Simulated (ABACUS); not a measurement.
## A series of single points on Hf

System: Hf (P6₃/mmc, 2 atoms in the cell).
Method: Kohn-Sham DFT of a periodic cell, PBE, PseudoDojo NC SR 0.4.1 PBE standard, no spin polarisation (ABACUS 3.10.1).

The 7 runs differ only in the geometry, by an even scaling of the cell at fixed fractional positions. The structure derives from an entry of the Crystallography Open Database.

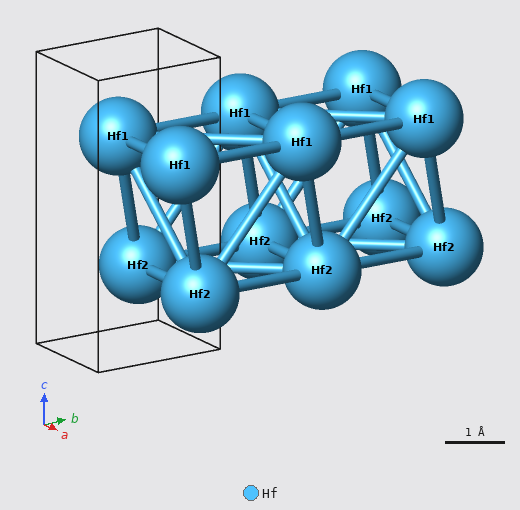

Figure 1. The structure of run 4 (ball-and-stick view of the cell of the calculation, repeated 2 × 3 × 1, seen slightly off an axis; atoms are numbered from 1 in the order of the input).

**Input of run 4**
```
INPUT_PARAMETERS
suffix              Hf
calculation         scf
basis_type          pw
pseudo_dir          ./
symmetry            1
dft_functional      pbe
ecutwfc             58
pseudo_rcut         10
nspin               1
nbands              16
ks_solver           dav
smearing_method     fd
smearing_sigma      0.00367493
scf_thr             1e-08
scf_nmax            100
mixing_type         broyden
mixing_beta         0.7
cal_force           1
cal_stress          1
kpar                4
```

**File STRU of run 4**
```
ATOMIC_SPECIES
Hf 178.4900 Hf.upf

LATTICE_CONSTANT
1.8897261246

LATTICE_VECTORS
3.1967000000 0.0000000000 0.0000000000
-1.5983500000 2.7684234083 0.0000000000
0.0000000000 0.0000000000 5.0578000000

ATOMIC_POSITIONS
Direct

Hf
0.0
2
0.6666666667 0.3333333333 0.7500000000 1 1 1
0.3333333333 0.6666666667 0.2500000000 1 1 1
```

**File KPT of run 4**
```
K_POINTS
0
Gamma
10 10 5 0 0 0
```

Command:
```bash
OMP_NUM_THREADS=1 mpirun -np 4 abacus > log
```

Lattice vectors (Å) and fractional positions of run 4:
```
   3.196700    0.000000    0.000000
  -1.598350    2.768423    0.000000
   0.000000    0.000000    5.057800
Hf  0.666667  0.333333  0.750000
Hf  0.333333  0.666667  0.250000
```

Run 3 differs from it as follows:
```diff
-3.1967000000 0.0000000000 0.0000000000
--1.5983500000 2.7684234083 0.0000000000
-0.0000000000 0.0000000000 5.0578000000
+3.1752449911 0.0000000000 0.0000000000
+-1.5876224956 2.7498428256 0.0000000000
+0.0000000000 0.0000000000 5.0238540107
```

**Results, with one run withheld**

| run | volume per atom (Å³) | free energy per atom, from the lowest run given (meV) | pressure (GPa) |
| --- | --- | --- | --- |
| 1 | 21.037 | 36.00 | 8.26 |
| 2 | 21.485 | 16.81 | 5.49 |
| 3 | 21.933 | ? | ? |
| 4 | 22.380 | 0.00 | 0.64 |
| 5 | 22.828 | 1.17 | −1.47 |
| 6 | 23.276 | 7.98 | −3.40 |
| 7 | 23.723 | 19.94 | −5.16 |

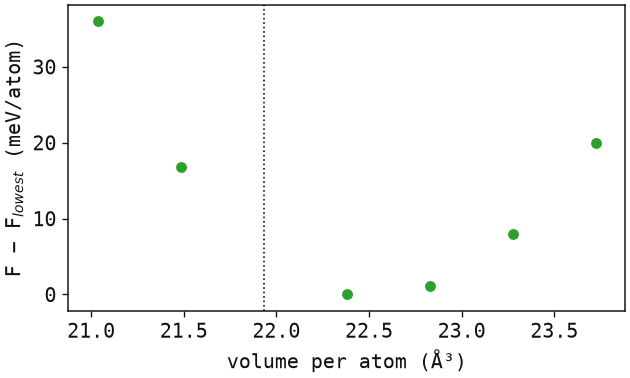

Figure 2. Free energy per atom of the runs given; the dotted line marks run 3.

What should run 3 give?

A cubic polynomial in V^(−2/3) (the Birch–Murnaghan form), fitted to the 6 runs given, misses them by at most 0.01 meV per atom. With x = V^(−2/3) − 0.12577 Å⁻², it reads F = −0.13297 + 773.3 x + 1.0851e+06 x² − 2.1693e+06 x³ (meV per atom). At run 3 it gives 5.02 meV per atom, and the run itself gives 5.02. The slope of the fit gives a pressure −dF/dV of 2.97 GPa there, and the run prints 2.96 GPa. The fit has its minimum at 22.515 Å³ per atom, where V d²F/dV² gives 108 GPa. Cell shape and fractional positions are held, so this is the stiffness under even scaling; the relaxed bulk modulus wasn't computed.

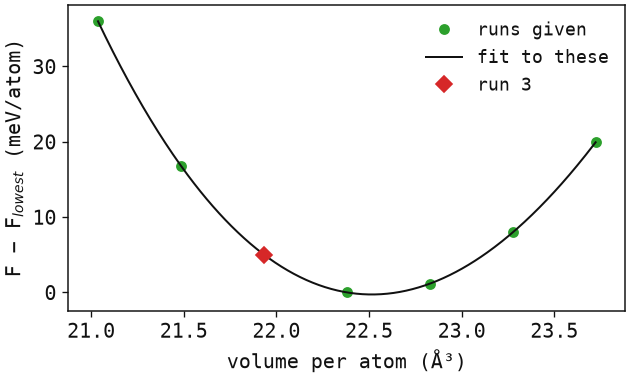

Figure 3. The fit and the withheld run.

**Some lines of the output (run 3)**
```
[...]
                          Volume (Bohr^3) = 296.018
                             Volume (A^3) = 43.8654
 E_Fermi        1.1118652178         15.1277023703
 E_Fermi        1.0994890351         14.9593157665
 E_Fermi        1.0983383394         14.9436597473
 E_Fermi        1.0981803488         14.9415101755
 E_Fermi        1.0983167726         14.9433663166
 E_Fermi        1.0983180418         14.9433835852
 E_KS(sigma->0) -225.6548224423      -3070.1913663929
 E_Fermi        1.0983281255         14.9435207806
 final etot is -3070.1964892 eV
 EFERMI = 14.943520781 eV
 TOTAL-PRESSURE: 29.564465 KBAR
 !FINAL_ETOT_IS -3070.1964891611482926 eV
```

Notes: Spin–orbit coupling is left out, which matters for Hf.

Time and hardware: 7 timed runs behind this (PBE equation of state; inputs of 2 atoms) needed 20 to 23 s of wall time each (median 23 s), on 4 MPI ranks of Intel Xeon Platinum 8259CL (Skylake/Cascade Lake). The hosts were shared, so the times are rough.
